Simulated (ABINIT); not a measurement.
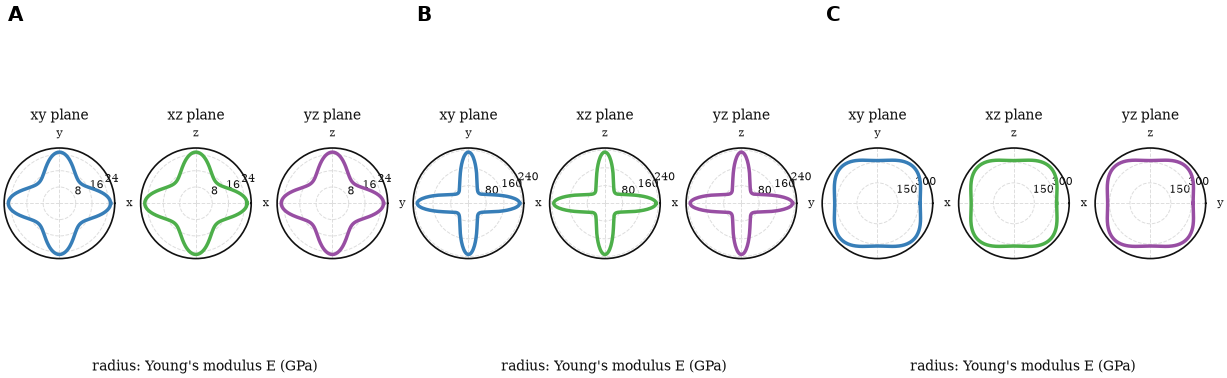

Each panel shows the Young's modulus as a function of direction in the xy, xz and yz planes for one of these solids: BP, F-43m (No. 216), 11.8 Å³/atom; CsBr, Pm-3m (No. 221), 42.4 Å³/atom; ScF₃, Pm-3m (No. 221), 16.7 Å³/atom.

Method: plane-wave DFT, no spin polarisation; elastic constants in Voigt order on the axes of the given cell (ABINIT 10.8.3). Level: PBE.

**Which panel belongs to which solid?**

A is CsBr (E along x, y, z: 25.1, 25.1, 25.1 GPa); B is ScF₃ (E along x, y, z: 231, 231, 231 GPa); C is BP (E along x, y, z: 313, 313, 313 GPa).

Timing: 3 timed runs behind this (PBE elastic-constant; inputs of 2 to 4 atoms) took 5.8 to 18 min of wall time each, on 1 to 4 threads or MPI ranks of Arm Neoverse N1 or Intel Xeon at 2.7 GHz. The hosts were shared, so the times are rough.
